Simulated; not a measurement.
# Calculations on Rh

### Scan

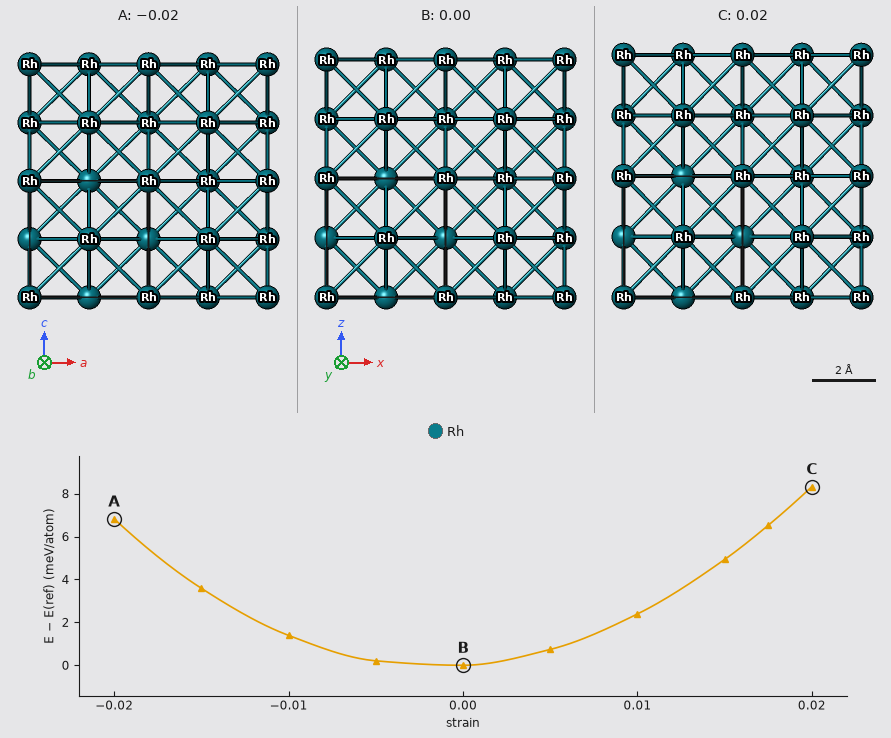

Energy scan for crystalline Rh (Fm-3m), in which the cell is strained along z alone, with the atoms kept at their fractional coordinates. x, y and z are the Cartesian axes of the input. The lettered frames are marked on the plot. The picture is a ball-and-stick view of the conventional cell (4 times the calculation's cell), repeated 2 × 1 × 2 with one cell outlined, seen along the b axis. Lengths and directions refer to the drawn axes.

Method: DFT r2SCAN, scalar-relativistic, plane waves, PAW. Settings: plane-wave cutoff 500 eV; k-point mesh 22 × 22 × 22; occupations gaussian; smearing width 0.15 eV; no spin polarisation. Energies (free energies at the smearing named) are counted from the cell as listed in its source, which wasn't relaxed.

Question: What does the scan show?

Answer: Of the computed points the lowest is at the strain 0.00, 0.0 meV/atom. The unrelaxed reference is under a pressure of −0.6 GPa, which tilts the curve. The distortion takes the space group from Fm-3m to I4/mmm. At the strain −0.02 the cell of the drawing goes c 3.803 → 3.727 Å.

### Scan

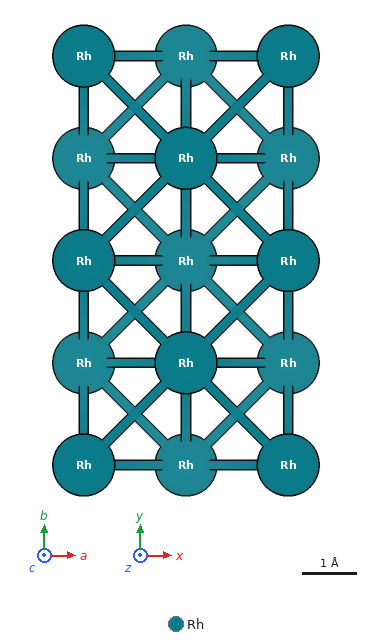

A scan of crystalline Rh (Fm-3m): the cell is strained along y alone, with the atoms kept at their fractional coordinates. x, y and z are the Cartesian axes of the input. The picture shows the reference cell. The picture is a ball-and-stick view of the conventional cell (4 times the calculation's cell), repeated 1 × 2 × 2 with one cell outlined, seen along the c axis. Lengths and directions refer to the drawn axes.

The calculation used DFT r2SCAN, scalar-relativistic, plane waves, PAW. Set-up: plane-wave cutoff 500 eV; k-point mesh 22 × 22 × 22; occupations gaussian; smearing width 0.15 eV; no spin polarisation. Energies (free energies at the smearing named) are counted from the cell as listed in its source, which wasn't relaxed.

```xyz
1
Lattice="0.0000 1.9016 1.9016 1.9016 0.0000 1.9016 1.9016 1.9016 0.0000" Properties=species:S:1:pos:R:3 pbc="T T T"
Rh    0.0000    0.0000    0.0000
```

> What energies does the calculation give (the strain: −0.0200, −0.0150, −0.0100, −0.0050, 0.0000, 0.0050, 0.0100, 0.0150, 0.0175, 0.0200)?

| strain | E − E(ref) (meV/atom) |
| --- | --- |
| −0.0200 | 6.8 |
| −0.0150 | 3.6 |
| −0.0100 | 1.4 |
| −0.0050 | 0.2 |
| 0.0000 | 0.0 |
| 0.0050 | 0.7 |
| 0.0100 | 2.4 |
| 0.0150 | 4.9 |
| 0.0175 | 6.5 |
| 0.0200 | 8.3 |

The lowest computed point lies at the strain 0.00 (0.0 meV/atom). At the ends of the scan the energy is 6.8 meV/atom (−0.02) and 8.3 meV/atom (0.02). The unrelaxed reference is under a pressure of −0.6 GPa, which tilts the curve. The distortion takes the space group from Fm-3m to I4/mmm. At the strain −0.02 the cell of the drawing goes b 3.803 → 3.727 Å.

The computed profile:

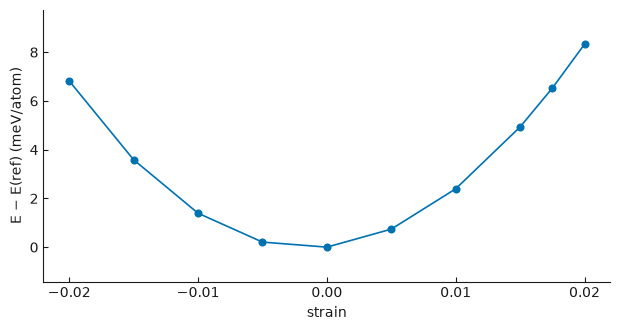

### Energy map

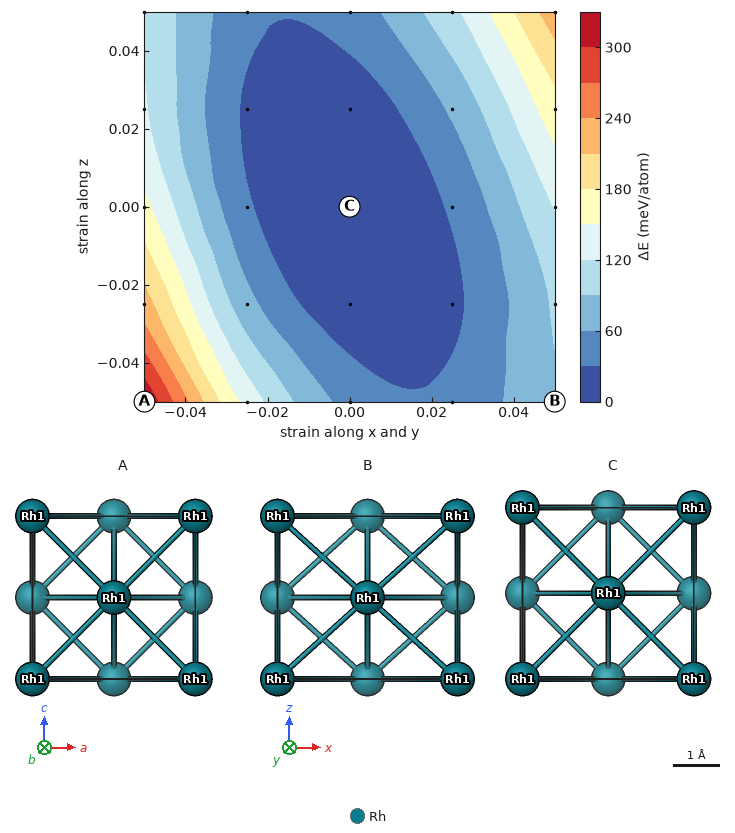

Energy scan for crystalline Rh (Fm-3m), in which the cell is strained equally along x and y and separately along z, with the atoms kept at their fractional coordinates. x, y and z are the Cartesian axes of the input. The map is interpolated between the computed points (dots). The lettered frames are marked on it. Style: ball-and-stick. Shown: the conventional cell (4 times the calculation's cell), along the b axis. Lengths and directions refer to the drawn axes.

These are results of DFT r2SCAN, scalar-relativistic, plane waves, PAW, not measurements. Settings: plane-wave cutoff 500 eV; k-point mesh 22 × 22 × 22; occupations gaussian; smearing width 0.15 eV; no spin polarisation. Energies (free energies at the smearing named) are counted from the cell as listed in its source, which wasn't relaxed.

**Where is the lowest point of the map, and what else does it tell?**

In pairs of (strain along x and y; strain along z): the lowest computed point lies at (0.000, 0.000) (0 meV/atom), the highest at (−0.050, −0.050) (325 meV/atom). The valley is tilted: raising the in-plane strain is made harder by raising the strain along z. Over the ranges scanned the energy rises more along the first axis, the in-plane strain. The pressure runs from −28.3 GPa at (0.050, 0.050) to 62.9 GPa at (−0.050, −0.050). The frames lie at A (−0.050, −0.050): 325 meV/atom, B (0.050, −0.050): 86 meV/atom, C (0.000, 0.000): 0 meV/atom.

Run times: 43 of the runs behind this (r2SCAN single point) took 4.5 to 27 s of wall time each (median 15 s), on one thread of Arm Neoverse V1 or Intel Xeon at 2.7 GHz. Launch command: `dft run input.yaml --threads 1 --pin off --max-ram 2560MiB --backend cpu --events-out ev --progress --plain --runs-dir out`. The hosts were shared, so the times are rough. The program was a development build.
